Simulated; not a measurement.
PtSe₂: several calculations on one system

**1. Relaxation**

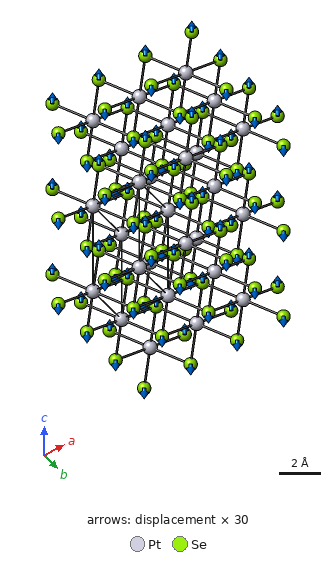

A relaxation of crystalline PtSe2 (set up in P-3m1). The starting structure is drawn; blue arrows show the displacements (the part carried along by the change of the cell is left out), 30 times their true length.

A ball-and-stick model of the cell of the calculation, repeated 2 × 2 × 2 with one cell outlined, seen from a free direction.

Case: volume × 0.91, shape and atoms relaxed.

All numbers below come from DFT PBE+D3(BJ), scalar-relativistic, plane waves, PAW. (plane-wave cutoff 420 eV; k-point mesh 15 × 15 × 10; occupations gaussian; smearing width 0.1 eV; no spin polarisation; cell relaxed at fixed volume; force threshold 0.01 eV/Å; at most 30 steps)

**Which element moves most?**

Selenium: up to 0.020 Å, against 0.000 Å for platinum.

**What happened in the run?**

The largest moves relative to the cell, 0.020 Å, are those of Se atoms. Pt stays in place. The drawn cell changes at constant volume: a = b 3.703 → 3.724 Å (+0.6 %), c 4.552 → 4.502 Å (−1.1 %). Some distances before and after: Pt–Se 2.480 → 2.493 Å. The space group stays P-3m1 (No. 164). After 2 accepted moves (3 points after the start) the energy has fallen by 3.1 meV per atom. The largest force component goes from 0.33 to 0.0052 eV/Å. Pressure: 10.14 GPa at the start and 8.36 GPa at the end. The SCF was repeated once at an unchanged geometry on a basis and grid sized afresh for the cell, which shifted the energy by less than 0.05 meV per atom at most.

**2. Relaxation**

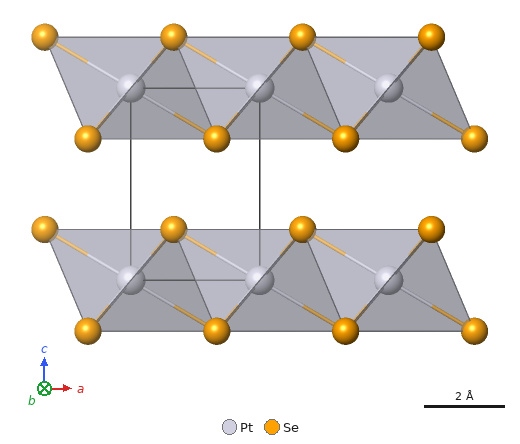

A crystal of PtSe2 (set up in P-3m1), before the relaxation. Style: polyhedral. Shown: the cell of the calculation, repeated 2 × 1 × 1 with one cell outlined, along the b axis.

All numbers below come from an electronic-structure code, DFT PBE+D3(BJ), scalar-relativistic, plane waves, PAW.

The input:
```yaml
crystal:
  lattice:
    - [3.7644458751, 0.0, 0.0]
    - [-1.8822229375, 3.260105759, 0.0]
    - [0.0, 0.0, 4.8652984047]
  atoms:
    - { symbol: Pt, position: [0.0, 0.0, 0.0] }
    - { symbol: Se, position: [0.3333333333, 0.6666666667, 0.2644373557] }
    - { symbol: Se, position: [0.6666666667, 0.3333333333, 0.7355626443] }
basis:
  ecutwfc: 420
kpoints:
  mp_grid: { grid: [15, 15, 10] }
hamiltonian:
  xc: pbe
  dispersion: d3bj
scf:
  occupations: { method: gaussian, width: 0.1 }
output:
  forces: true
  stress: true
  eigenvalues: true
  write_density: true
  write_potential: true
  elf: true
  volumetric_format: npy
relax:
  adjacent_minimum: "off"
  f_tol: 0.005
  max_steps: 80
  cell: { stress_tol: 0.05 }
```

Run as
```bash
dft run input.yaml --threads 1 --pin off --max-ram 2560MiB --backend cpu --events-out ev --progress --plain --runs-dir out
```

Where does the relaxation end?

The energy falls by 0.2 meV per atom in 2 accepted moves (4 points after the start). Largest force component: 0.004 eV/Å at the start, 0.00071 eV/Å at the end. The pressure goes from −0.07 to −0.01 GPa. The line search rejected the trial step at point 2 of the run, counted from 0. At 1 point the geometry stayed and the basis and grid were re-selected for the new cell (energy shift of less than 0.05 meV per atom at most each time). The largest moves relative to the cell, 0.005 Å, are those of Se2 and Se3. Se3 goes along −c. Pt stays in place. Cell: a = b 3.764 → 3.771 Å (+0.2 %), c 4.865 → 4.823 Å (−0.9 %). Volume −0.5 %. The space group stays P-3m1 (No. 164). The run took 100 s on 1 thread of AMD EPYC 7R43 64-Core Processor (Zen 3), on a shared host, peak memory 0.63 GiB.

History of the run:

```tsv
step	E − E(0), meV/atom	largest force component, eV/Å	pressure, GPa	volume, Å³/atom	note
0	0.00	0.0040	-0.07	19.903	
1	-0.25	0.0079	0.00	19.823	
2	-0.25	0.0177	0.02	19.769	rejected
3	-0.26	0.0007	-0.01	19.805	
4	-0.24	0.0007	-0.01	19.805	same geometry, new basis
```

After the run, drawn alike:

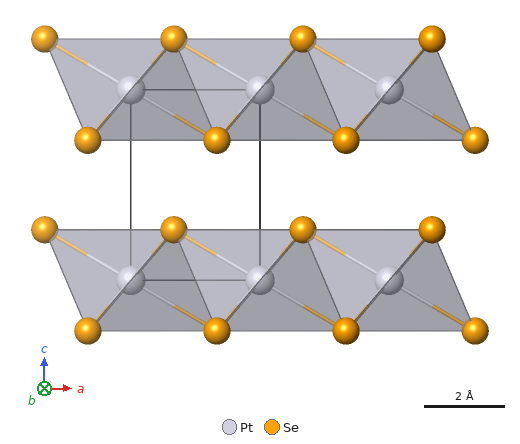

**3. A change**

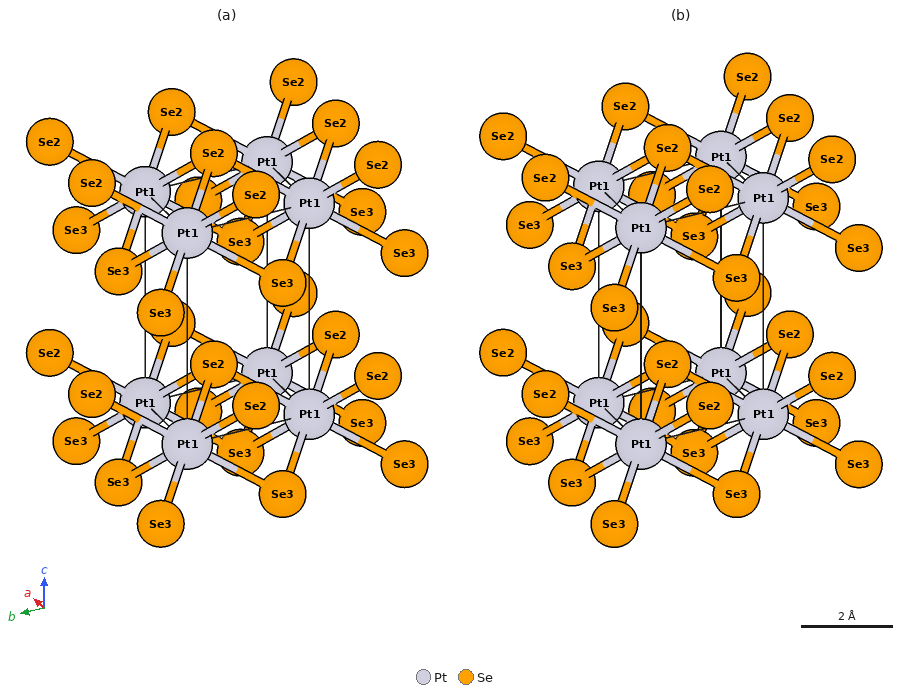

Left: a crystal of PtSe$_{2}$ (set up in P-3m1). Right: the same structure after one change, at the same scale. A ball-and-stick model of the cell of the calculation, seen from a free direction.

Theory: DFT PBE+D3(BJ), scalar-relativistic, plane waves, PAW. Set-up: plane-wave cutoff 420 eV; k-point mesh 15 × 15 × 10; occupations gaussian; smearing width 0.1 eV; no spin polarisation.

> Which change leads from the left to the right?

The volume is changed by +3.0 %. The cell's shape and the atoms are relaxed at that volume.

> How do the computed properties respond?

The volume changes by +3.0 %, with a = b 3.771 → 3.780 Å (+0.2 %), c 4.823 → 4.945 Å (+2.5 %). The largest moves relative to the cell, 0.029 Å, are those of Se2 and Se3. Se3 goes along +c. Pt stays in place. Some distances before and after: Pt–Se 2.526 → 2.532 Å. The space group stays P-3m1 (No. 164). Energy change: +2.8 meV per atom. Pressure: 0.0 GPa before, −1.4 GPa after.
